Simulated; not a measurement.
**InGaP$_{2}$: density, localisation and related maps**

```cif
data_structure
_symmetry_space_group_name_H-M 'P 1'
_symmetry_Int_Tables_number 1
_cell_length_a 13.4736
_cell_length_b 4.0547
_cell_length_c 11.9300
_cell_angle_alpha 90.000
_cell_angle_beta 114.285
_cell_angle_gamma 90.000
_cell_volume 594.09
loop_
_atom_site_label
_atom_site_type_symbol
_atom_site_fract_x
_atom_site_fract_y
_atom_site_fract_z
_atom_site_occupancy
In1 In 0.83194 0.50000 0.06053 1
In2 In 0.33194 0.00000 0.06053 1
In3 In 0.49303 0.50000 0.37854 1
In4 In 0.99303 0.00000 0.37854 1
In5 In 0.15411 0.50000 0.69654 1
In6 In 0.65411 0.00000 0.69654 1
Ga1 Ga 0.48469 0.50000 0.85554 1
Ga2 Ga 0.98469 0.00000 0.85554 1
Ga3 Ga 0.16252 0.50000 0.21953 1
Ga4 Ga 0.66252 0.00000 0.21953 1
Ga5 Ga 0.82361 0.50000 0.53753 1
Ga6 Ga 0.32361 0.00000 0.53753 1
P1 P 0.32489 0.50000 0.89350 1
P2 P 0.82489 0.00000 0.89350 1
P3 P 0.00271 0.50000 0.25748 1
P4 P 0.50271 0.00000 0.25748 1
P5 P 0.66380 0.50000 0.57549 1
P6 P 0.16380 0.00000 0.57549 1
P7 P 0.65827 0.50000 0.10178 1
P8 P 0.15827 0.00000 0.10178 1
P9 P 0.31936 0.50000 0.41979 1
P10 P 0.81936 0.00000 0.41979 1
P11 P 0.98044 0.50000 0.73779 1
P12 P 0.48044 0.00000 0.73779 1
```

Space group Cm; a cell that goes back to a database of computed crystals (as listed there, or changed since), not necessarily the ambient phase; not relaxed (largest force 1.8 eV/Å); computed pressure about −6 GPa in this cell.

Method: DFT LDA, scalar-relativistic, plane waves, PAW.

Core electrons are frozen (PAW), and the valence fields are smoothed inside the atomic spheres.

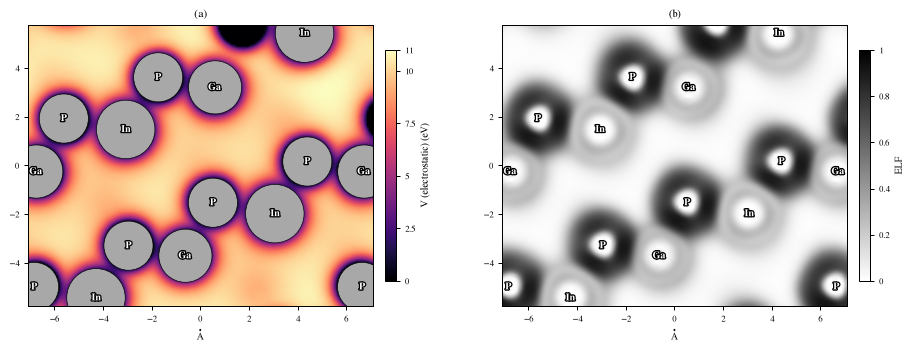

Figure 1. (a) electrostatic potential energy of an electron; (b) ELF on the (010) plane of the conventional cell. Grey discs cover the atomic cores in the potential map.

Q: What do the fields say about this system?

A:
- Atoms in the plane: In, Ga and P.
- Ga–P (2.38 Å): the ELF peaks at about 0.90 in the valence shell of P, 0.8 Å from its nucleus, and is about 0.75 at the midpoint.
- In–P (2.52 Å): the ELF peaks at about 0.90 in the valence shell of P, 0.8 Å from its nucleus, and is about 0.55 at the midpoint.
- Ga–P (2.45 Å): the ELF peaks at about 0.90 in the valence shell of P, 0.9 Å from its nucleus, and is about 0.75 at the midpoint.
- In–P (2.58 Å): the ELF peaks at about 0.90 in the valence shell of P, 0.8 Å from its nucleus, and is about 0.55 at the midpoint.
- Outside the cores the potential energy rises away from the atoms and is highest about 2.1 Å from the nearest atoms; its zero is arbitrary.

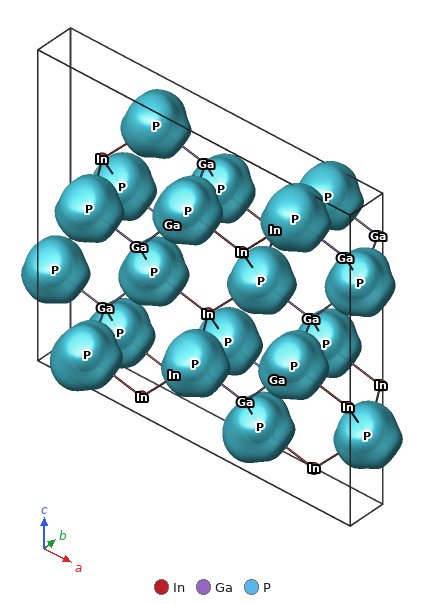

Figure 2. Isosurface of the ELF at 0.65 (cyan), seen slightly off an axis. Core shells and regions of very low density are left out. Sticks mark near contacts.

Q: Describe the localisation domains.

A: The ELF exceeds this value in twelve regions on P in which the atom's valence shell and bonds are merged, counted in one cell of 24 atoms. Any copies at cell faces, edges or corners count once.

The LDA single point behind this (12 atoms in its input) needed 62 s of wall time on 2 threads of Intel Xeon 6975P-C (Granite Rapids), with a peak memory of 1.4 GiB. Command: `dft run input.yaml --threads 2 --pin off --max-ram 5120MiB --backend cpu --events-out ev --progress --plain --runs-dir out`. The host was shared with other jobs. The program was a development build.
